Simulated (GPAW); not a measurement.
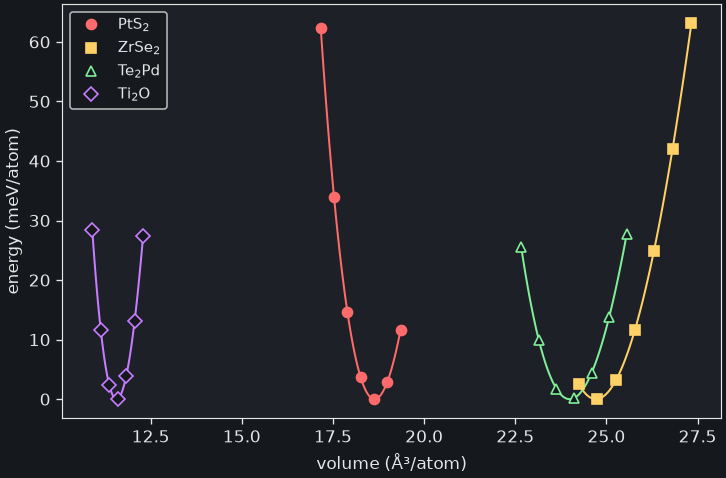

The figure shows the energy against volume, with one curve for each compound, for PtS₂, Te₂Pd, Ti₂O and ZrSe₂ (all in space group P-3m1 (No. 164)).

Method: PAW DFT in plane waves, on a grid or in atomic orbitals, no spin polarisation; energies at scaled volumes of the given cell, shape and fractions fixed, counted from the fit's minimum, third-order Birch-Murnaghan fit (GPAW 26.7.0). Level: LDA.

occupations Fermi–Dirac; smearing width 0.05 eV; potentials GPAW PAW data sets (gpaw data 1.2.1).

Settings that differ: PtS2: wave cutoff 600 eV, k mesh 7×7×4; ZrSe2: wave cutoff 600 eV, k mesh 7×7×4; Te2Pd: wave cutoff 600 eV, k mesh 6×6×4; Ti2O: wave cutoff 800 eV, k mesh 8×8×5.

Order the curves by fitted equilibrium volume, smallest first.

Answer. Ti₂O 11.566, PtS₂ 18.640, Te₂Pd 23.994, ZrSe₂ 24.713 Å³/atom.

Order the curves by fitted bulk modulus, smallest first.

Answer. ZrSe₂ 86.7, Te₂Pd 99.0, PtS₂ 146.3, Ti₂O 214.0 GPa.

Keep in mind: spin-orbit coupling left out, heavy elements (PtS2); the atomic fractions, and in a volume scan the shape, are frozen while scaling, which makes layered, chain and framework solids too stiff.

The computed values:

PtS₂:
```tsv
volume (Å³/atom)	energy (meV/atom)
17.17	62.35
17.53	33.91
17.90	14.66
18.26	3.65
18.63	0.01
18.99	2.92
19.36	11.70
```

ZrSe₂:
```tsv
volume (Å³/atom)	energy (meV/atom)
24.24	2.56
24.75	0.02
25.27	3.26
25.78	11.69
26.30	24.80
26.82	42.09
27.33	63.17
```

Te₂Pd:
```tsv
volume (Å³/atom)	energy (meV/atom)
22.66	25.49
23.15	9.93
23.63	1.77
24.11	0.17
24.59	4.40
25.08	13.80
25.56	27.78
```

Ti₂O:
```tsv
volume (Å³/atom)	energy (meV/atom)
10.90	28.37
11.13	11.62
11.36	2.43
11.60	0.04
11.83	3.82
12.06	13.08
12.29	27.35
```

Timing: 4 timed runs behind this (LDA equation of state; inputs of 3 atoms) took 2.4 to 7.3 min of wall time each, on one thread of Arm Neoverse V2 or Intel Xeon at 2.5 GHz (Skylake/Cascade Lake). The hosts were shared with other jobs.
